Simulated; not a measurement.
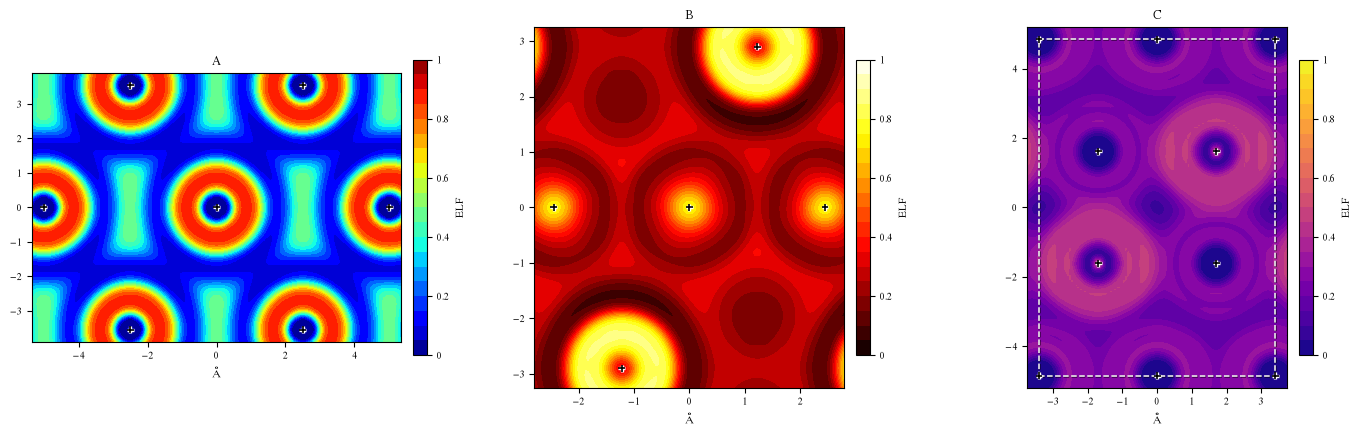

The ELF of 3 systems, each on a plane through atoms (crosses mark nuclei in the plane).

Level of theory: DFT PBE, scalar-relativistic, plane waves, PAW.

System 1: In2Bi, the (110) plane of the conventional cell. Space group P6₃/mmc; changed on purpose from its base cell (volume × 1.03, shape and atoms relaxed).

```
In Bi
1.0
     5.59072    0.00000    0.00000
    -2.79536    4.84170    0.00000
     0.00000    0.00000    6.80992
In Bi
4 2
Direct
  0.00000 0.00000 0.00000
  0.00000 0.00000 0.50000
  0.33333 0.66667 0.75000
  0.66667 0.33333 0.25000
  0.33333 0.66667 0.25000
  0.66667 0.33333 0.75000
```

System 2: Ba, the (011) plane of the conventional cell. Space group Im-3m.

```yaml
crystal:
  lattice:
    - [5.01300, 0.00000, 0.00000]
    - [0.00000, 5.01300, 0.00000]
    - [0.00000, 0.00000, 5.01300]
  atoms:
    - { symbol: Ba, position: [0.00000, 0.00000, 0.00000] }
    - { symbol: Ba, position: [0.50000, 0.50000, 0.50000] }
```

System 3: YNi5, the (101) plane of the conventional cell. Space group P6/mmm; spin-polarised.

Which map belongs to which system?

Panel A is system 2, Ba: the plane holds Ba. Ba–Ba (4.34 Å): the ELF is about 0.10 at the midpoint; no shared electron pair shows on this line. Panel B is system 3, YNi5: the plane holds Y and Ni. Ni–Ni (2.44 Å): the ELF is about 0.25 at the midpoint; no shared electron pair shows on this line. Panel C is system 1, In2Bi: the plane holds In and Bi. In–Bi (3.23 Å): the ELF is about 0.40 at the midpoint; no localised pair shows between them.

Wall times: PBE fixed-volume relaxation (6 atoms), 53 s on one thread; PBE cell relaxation (2 runs), 1.4 s to 4 min each on 1 to 4 threads. They ran on Arm Neoverse V2. Launch command of the longest: `dft run input.yaml --threads 1 --pin off --max-ram 2560MiB --backend cpu --events-out ev --progress --plain --runs-dir out`. This isn't a like-for-like benchmark. The hosts were shared with other jobs. The program was a development build.
